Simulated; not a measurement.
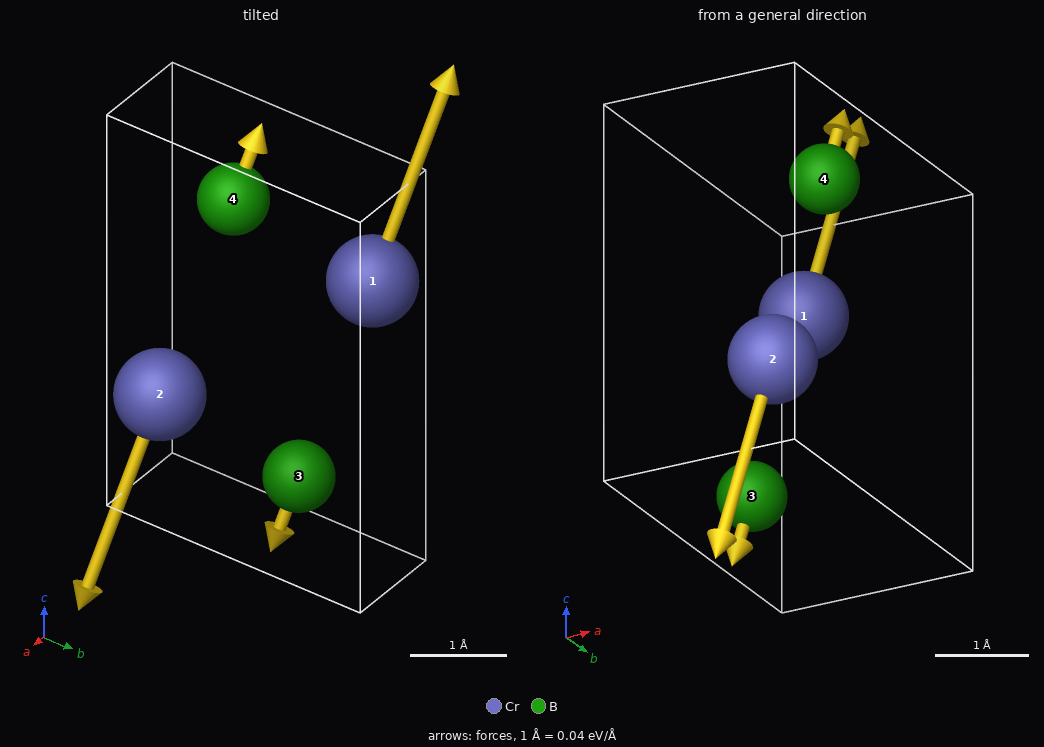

The figure gives a spheres-only picture of the atoms, viewed slightly off an axis and from a general direction. The cell (the run's own, in a reduced setting) is drawn as a box. The arrows are the computed forces on the atoms.

System: CrB. Computed with DFT LDA, scalar-relativistic, plane waves, PAW. Settings: a 420 eV plane-wave basis, k-points about 0.15 Å⁻¹ apart, Gaussian smearing of 0.1 eV, no spin polarisation (a spin-restricted run, not always the ground state).

Is this an equilibrium geometry?

Answer. No. The atoms still feel forces of up to about 0.082 eV/Å, above a usual threshold of 0.01 to 0.03 eV/Å.

Identify the atom with the maximum force.

Answer. Cr1 and Cr2, about 0.082 eV/Å.

On average, how strongly is each element pushed?

Answer. Mean magnitudes: about Cr 0.082 eV/Å, B 0.021 eV/Å.

Its origin is a structure as deposited in the Crystallography Open Database. Earlier steps of the study may have refined or changed the cell and positions. It was run through an electronic-structure code as a DFT input.

Time and hardware: the LDA single point behind this (4 atoms in its input) took 2.1 min on one thread of Arm Neoverse V1. Launch command: `dft run input.yaml --threads 1 --pin off --max-ram 2560MiB --backend cpu --events-out ev --progress --plain --runs-dir out`. The host was shared, so the time is rough. The program was a development build.
